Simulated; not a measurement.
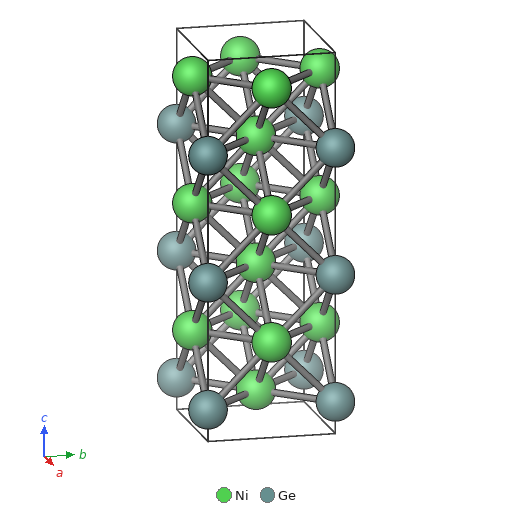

System: Ni₃Ge, space group Pm-3m (No. 221). The picture shows the cell.

The given structure:
```yaml
crystal:
  lattice:
    - [0.00000, -3.52491, 0.00000]
    - [0.00000, 0.00000, -3.52491]
    - [10.57474, 0.00000, 0.00000]
  atoms:
    - { symbol: Ni, position: [0.00000, 0.50000, 0.91667] }
    - { symbol: Ni, position: [0.00000, 0.50000, 0.25000] }
    - { symbol: Ni, position: [0.00000, 0.50000, 0.58333] }
    - { symbol: Ni, position: [0.50000, 0.50000, 0.75000] }
    - { symbol: Ni, position: [0.50000, 0.50000, 0.08333] }
    - { symbol: Ni, position: [0.50000, 0.50000, 0.41667] }
    - { symbol: Ni, position: [0.50000, 0.00000, 0.91667] }
    - { symbol: Ni, position: [0.50000, 0.00000, 0.25000] }
    - { symbol: Ni, position: [0.50000, 0.00000, 0.58333] }
    - { symbol: Ge, position: [0.00000, 0.00000, 0.08333] }
    - { symbol: Ge, position: [0.00000, 0.00000, 0.41667] }
    - { symbol: Ge, position: [0.00000, 0.00000, 0.75000] }
```

How it was computed, with an electronic-structure code: rigid opening of a crystal across a plane by lengthening cell vector c along the normal, one cut a cell, unrelaxed, by plane-wave density functional theory with PAW datasets, free energies less that of the undisturbed cell; scalar-relativistic. Level: PBEsol, no spin polarisation.

- wave cutoff: 420 eV
- k mesh: 13×13×5
- occupations: Gaussian
- smearing width: 0.15 eV
- k shift: (0, 0, 0) (mesh steps)
- start: relaxed
- height of the cut: 0 (fraction of cell vector c)

What does the calculation give for the separation energy and traction against opening? The opening takes the values 0.0, 0.5, 1.0, 2.0, 3.0 Å.

The separation energy rises from 0.0 mJ/m² at opening 0.0 Å to 4929.1 mJ/m² at 3.0 Å. The traction goes from −0.02 GPa at opening 0.0 Å to 1.81 GPa at 3.0 Å, not monotonically, with a high of 33.62 GPa at 0.5 Å.

```csv
opening (Å),separation energy (mJ/m²),traction (GPa)
0.0,0.0,-0.02
0.5,1131.3,33.62
1.0,2730.9,27.84
2.0,4470.1,8.88
3.0,4929.1,1.81
```

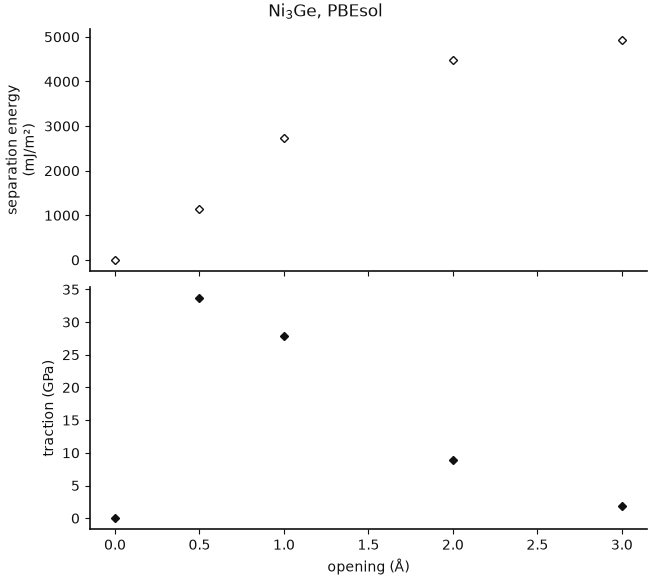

Caveats: no spin polarisation, a magnetic state may lie lower.

Run times: 5 of the runs behind this (PBEsol single point; inputs of 12 atoms) took 1.7 to 3.3 min of wall time each (median 2.4 min), on 2 threads of Intel Xeon at 2.5 GHz (Skylake/Cascade Lake). Launch command: `dft run input.yaml --threads 2 --pin off --max-ram 5120MiB --backend cpu --events-out ev --progress --plain --runs-dir out`. The hosts were shared, and the program was a development build.
